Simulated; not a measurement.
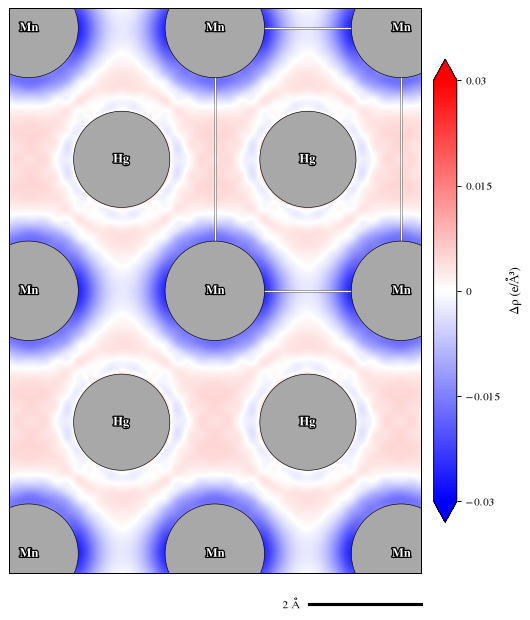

MnHg. Difference of the valence pseudo-densities of two functionals at the same geometry, on the (11̄0) plane of the calculation cell: r2SCAN less LDA.

Both computed with an electronic-structure code (plane waves, PAW), on the same k-point mesh. Grey discs cover the atomic cores.

**Where does the change of functional move the electrons?**

Against LDA, r2SCAN gives less density around Mn (−0.015 e/Å³ on average at 1.0 Å from the nucleus) and more density in the space between the atoms (+0.002 e/Å³ on average).

Of two timed runs behind this (inputs of 2 atoms), the shorter took 47 s of wall time and the longer 1.7 min, on one thread of Intel Xeon Platinum 8488C (Sapphire Rapids). The hosts were shared, and the program was a development build.
